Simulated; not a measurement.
# Geometry relaxation of CoO (part 1 of 5)

The run: geometry relaxation of CoO (18 atoms in the cell). Method and program: DFT PBE, scalar-relativistic, plane waves, PAW, spin-polarised.

The structure derives from an entry of the Crystallography Open Database. It belongs to a series of runs on one base structure; here: wire along [0 0 1], 18 atoms a period. Figures and captions count atoms from 1; the log counts them from 0 in places.

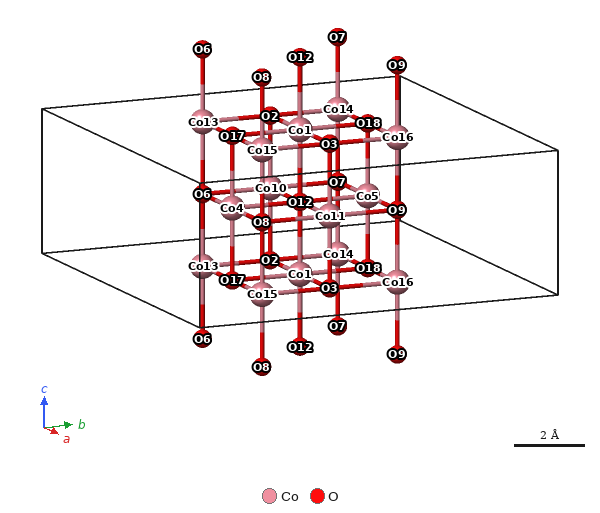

Fig. 1: The structure as given in the input (ball-and-stick view of the cell of the calculation, with the vacuum cut short, seen slightly off an axis; bonded neighbours outside the cell are drawn too; atoms are numbered from 1 in the order of the input). An atom can appear more than once, as a periodic image.

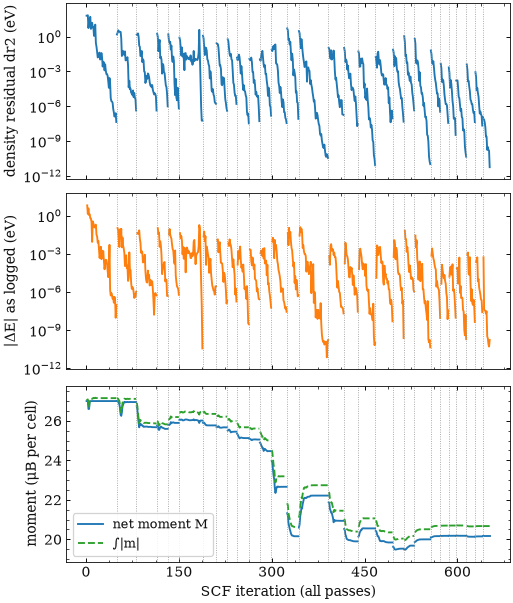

Fig. 2: Convergence of the self-consistent field: density residual dr2, size of the energy change and magnetic moment against the SCF iteration. The dotted lines part the SCF passes of the relaxation: geometry steps, rejected trials and re-solves on a re-selected basis. The 29 passes take 12 to 49 iterations each, 652 in all. The net moment goes from 27.0 to 20.2 μB per cell.

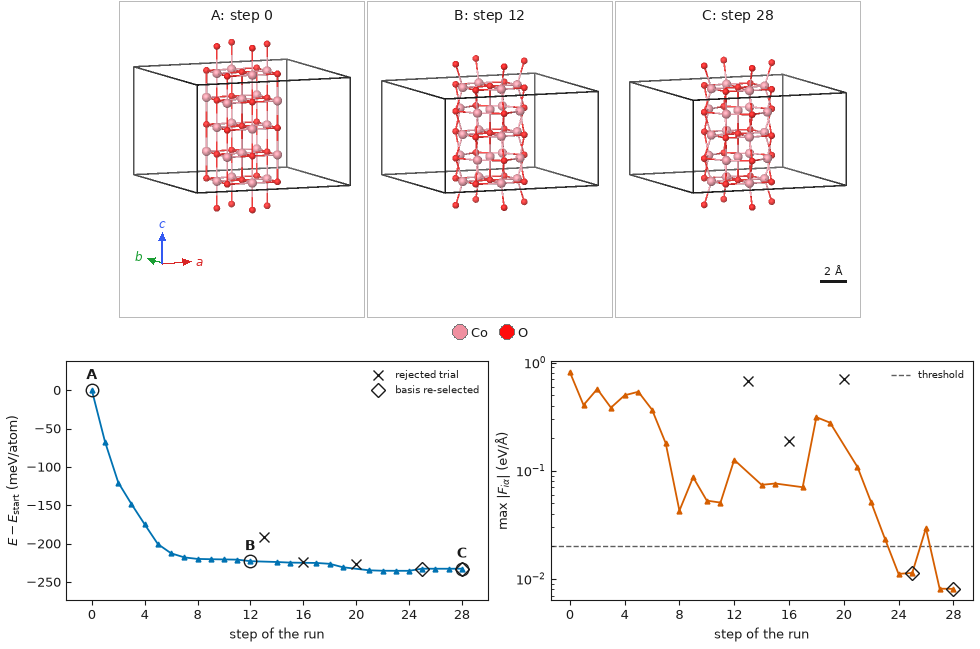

Fig. 3: Frames of the relaxation (ball-and-stick view of the 2 repeat of the cell, with the vacuum cut short (origin shifted), with bonded neighbours outside it, seen slightly off an axis) above the curves, on which the letters mark them (the first geometry is step 0 here and step 1 in the log).

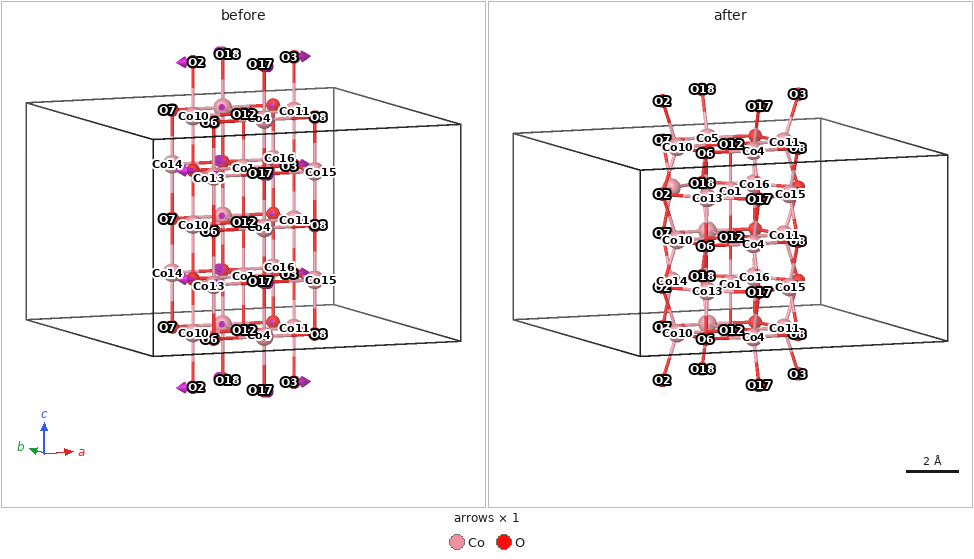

Fig. 4: Before (left) and after (right) the relaxation, at one scale (ball-and-stick view of the 2 repeat of the cell, with the vacuum cut short (origin shifted), with bonded neighbours outside it, seen slightly off an axis). The pink arrows give the displacements (without the part carried along by the change of the cell), at true length. The largest moves relative to the cell, 0.78 Å, are those of O17 and O18. Largest moves by element: O 0.78 Å, Co 0.50 Å. Along the periodic axis the drawn cell goes c 8.497 → 7.298 Å (−14.1 %). Among the contacts that change: Co1–O17 2.124 → 2.906 Å, Co1–O2 2.124 → 2.857 Å, Co1–O12 2.124 → 1.824 Å, O6–Co13 2.124 → 1.874 Å. Near contacts open: Co1–O17 (2.12 → 2.91 Å), Co1–O18 (2.12 → 2.91 Å), Co1–O2 (2.12 → 2.86 Å), Co1–O3 (2.12 → 2.86 Å). Among the angles that change: Co14–O18–Co16 180.0° → 115.6°, O3–Co15–O17 90.0° → 153.9°, Co15–O3–Co16 180.0° → 116.5°. Over 26 geometry steps the energy falls by 233 meV per atom. Largest force component: 0.82 eV/Å at the start, 0.0081 eV/Å at the end. The line search rejected the trial steps at points 13, 16, 20 (counted from 0) and went back. 1 further SCF at an unchanged geometry re-selected the plane-wave basis for the new cell. The energy change given includes the shifts at the re-selections in mid-walk, which come without any move. A last SCF at the same geometry on a re-selected plane-wave basis shifts the energy by +0.1 meV per atom. (Atoms are counted from 1 in the order of the input.)

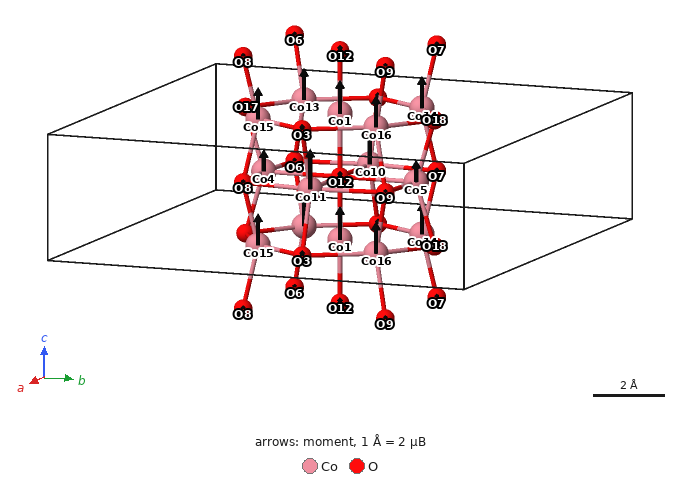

Fig. 5: Magnetic moments of the sites as black arrows (ball-and-stick view of the cell of the calculation, with the vacuum cut short, seen slightly off an axis; bonded neighbours outside the cell are drawn too; atoms are numbered from 1 in the order of the input); small moments hardly show. The run is collinear, so the axis drawn is arbitrary. Site moments: Co10, Co11 (2.35 μB); Co1 (1.96 μB); Co13, Co14, Co15, Co16 (1.86 μB); Co4, Co5 (1.29 μB); O12 (0.34 μB); O2, O3 (0.33 μB); O6, O7, O8, O9 (0.20 μB), among others. They are counted near the atoms and needn't add up to the moment of the cell.

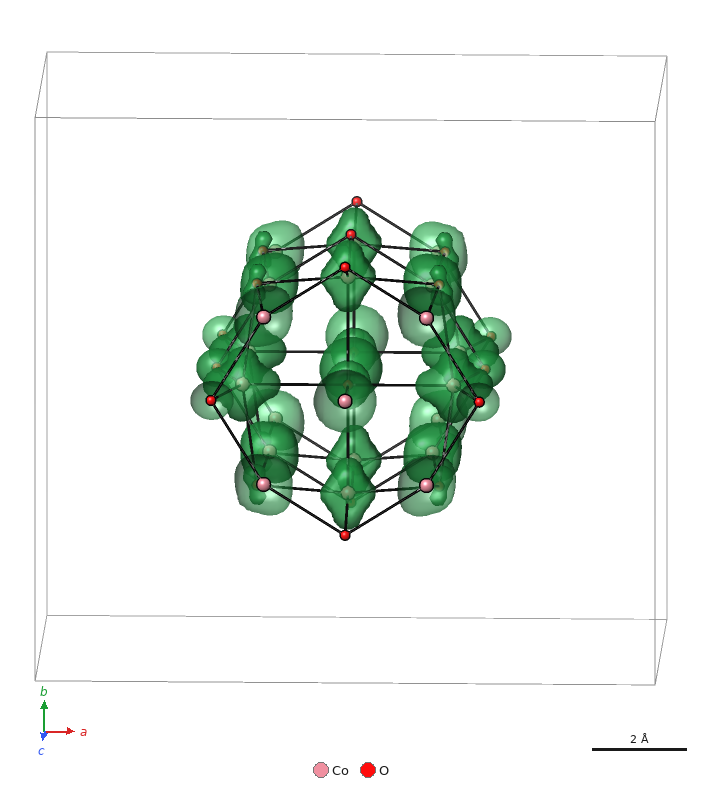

Fig. 6: Isosurfaces of the spin density at +0.3 (green) and −0.3 e/Å³ (red), seen from the side, at a tilt. Sticks mark near contacts. The cell of the calculation (18 atoms) carries 20.2 μB net. Only one sign reaches the isovalue. The fields are those of the smooth PAW valence density.

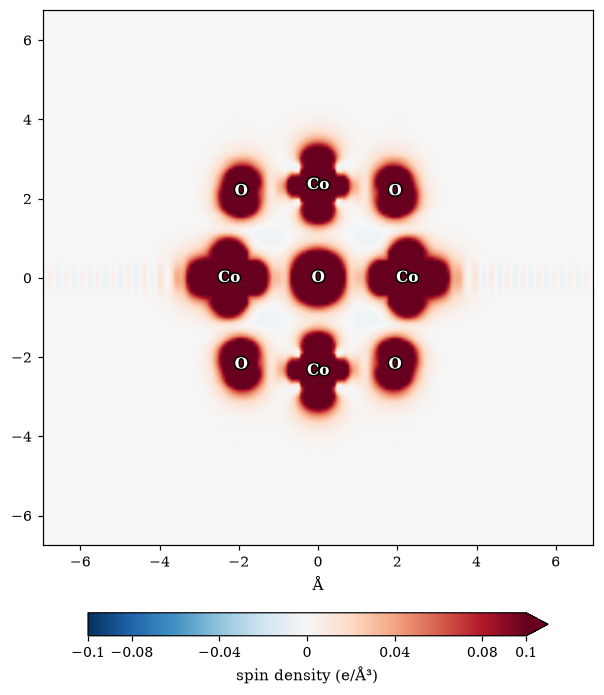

Fig. 7: Spin density (up minus down) on the (001) plane of the calculation cell, a cut from vacuum to vacuum. Atoms in the plane: Co and O. The cell of the calculation (18 atoms) carries 20.2 μB net.

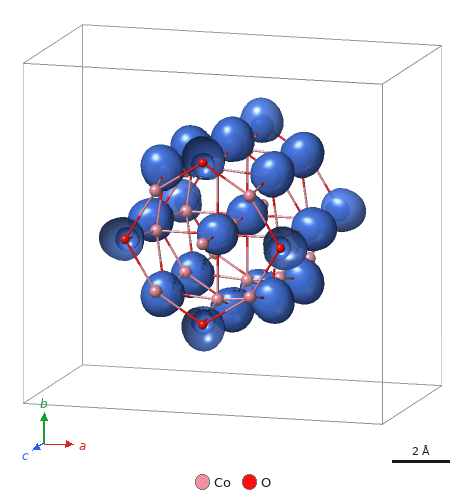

Fig. 8: Isosurface of the ELF at 0.75 (blue), seen from the side, at a tilt. Only the valence region is drawn (cores and ρ < 0.01 e/Å³ removed). Sticks mark near contacts. Along the contacts the grid gives the following. Co–O (1.82 Å): the ELF is about 0.20 at the midpoint (a polar contact without a shared pair, in a metal). Co–O (1.87 Å): the ELF is about 0.20 at the midpoint (a polar contact without a shared pair, in a metal).

The input that produced these results follows, with the program's output.

Input file:
```yaml
crystal:
  lattice:
    - [13.2, 0.0, 0.0]
    - [0.0, 13.5, 0.0]
    - [0.0, 0.0, 4.2483131215]
  atoms:
    - { symbol: Co, position: [0.5, 0.5, 0.0], spin: 2.74 }
    - { symbol: O, position: [0.3390790484, 0.5, 0.0], spin: 0.35 }
    - { symbol: O, position: [0.6609209516, 0.5, 0.0], spin: 0.35 }
    - { symbol: Co, position: [0.5, 0.3426550696, 0.5], spin: 2.74 }
    - { symbol: Co, position: [0.5, 0.6573449304, 0.5], spin: 2.74 }
    - { symbol: O, position: [0.3390790484, 0.3426550696, 0.5], spin: 0.35 }
    - { symbol: O, position: [0.3390790484, 0.6573449304, 0.5], spin: 0.35 }
    - { symbol: O, position: [0.6609209516, 0.3426550696, 0.5], spin: 0.35 }
    - { symbol: O, position: [0.6609209516, 0.6573449304, 0.5], spin: 0.35 }
    - { symbol: Co, position: [0.3390790484, 0.5, 0.5], spin: 2.74 }
    - { symbol: Co, position: [0.6609209516, 0.5, 0.5], spin: 2.74 }
    - { symbol: O, position: [0.5, 0.5, 0.5], spin: 0.35 }
    - { symbol: Co, position: [0.3390790484, 0.3426550696, 0.0], spin: 2.74 }
    - { symbol: Co, position: [0.3390790484, 0.6573449304, 0.0], spin: 2.74 }
    - { symbol: Co, position: [0.6609209516, 0.3426550696, 0.0], spin: 2.74 }
    - { symbol: Co, position: [0.6609209516, 0.6573449304, 0.0], spin: 2.74 }
    - { symbol: O, position: [0.5, 0.3426550696, 0.0], spin: 0.35 }
    - { symbol: O, position: [0.5, 0.6573449304, 0.0], spin: 0.35 }
basis:
  ecutwfc: 420
kpoints:
  mp_grid: { grid: [1, 1, 13] }
hamiltonian:
  xc: pbe
scf:
  occupations: { method: gaussian, width: 0.05 }
  lower_state_search: "off"
output:
  forces: true
  stress: true
  eigenvalues: true
  populations: true
  write_density: true
  write_potential: true
  elf: true
  volumetric_format: npy
magnetization:
  spin_polarized: true
relax:
  adjacent_minimum: "off"
  f_tol: 0.02
  max_steps: 45
  cell: { fix: [a, b, alpha, beta, gamma], stress_tol: 0.03 }
```

Run as:
```bash
dft run input.yaml --threads 4 --pin off --max-ram 11264MiB --backend cpu --events-out ev --progress --plain --runs-dir out
```

Output:
```
Engine: dft, x86_64-unknown-linux-gnu
Pseudopotentials: kind: paw
Pseudopotential: Co, paw, valence charge 17, recommended cutoff 420 eV (normal), Co.paw
Pseudopotential: O, paw, valence charge 6, recommended cutoff 420 eV (normal), O.paw
Functional definition: PBE
  parameter kappa = 0.804
  parameter beta = 0.06672455060314922
  exchange = pbe_x(kappa = kappa, mu = beta*pi^2/3)
  correlation = pbe_c(beta = beta)
Crystal: 18 atoms, lattice volume = 757.049 Å³
Basis set: ecut = 420 eV, 14779 PW (Γ), exchange–correlation on 180×192×60 points (8 copies of the dense FFT grid, shifted against one another)
Bands: 141, of which v1, the nominal top of the filled ones, is band 104 counted from 1 (103 counted from 0)
Symmetry: 8 space group operations
Space group: Pmmm (ITA 47), of the structure as read, at distance tolerance 9.1e-5 Å
Magnetic group: BNS 47.249 (UNI 347), of the structure as read, at distance tolerance 9.1e-5 Å
k-points: 7 of 13
Non-local potential: Co, projectors of the file, l = 0: 3, l = 1: 2, l = 2: 3, l = 3: 1
Non-local potential: O, projectors of the file, l = 0: 2, l = 1: 2, l = 2: 1
PAW form: soft (Blöchl's): semilocal exchange-correlation on the pseudo side does not see the compensation charge
PAW one-centre angular grid: Co, 590 points (default); XC on 64 Gauss nodes
PAW one-centre angular grid: O, 110 points (default); XC on 64 Gauss nodes
Initial density: superposition of atomic densities (neutral atoms: chi_scale 0, normalization atom)
Starting moments: Σ|m| = 27.81 μB on 18 of 18 sites
Initial wavefunctions: pseudopotential atomic-orbital guess
Functional: x = pbe(κ = 0.804, μ = 0.2195149727645171), c = pbe(β = 0.06672455060314922)
```

Cost: the PBE cell relaxation behind this (18 atoms in its input) took 18 min of wall time on 4 threads of Intel Xeon 6975P-C (Granite Rapids), with a peak memory of 4.6 GiB. The host was shared, and the program was a development build.
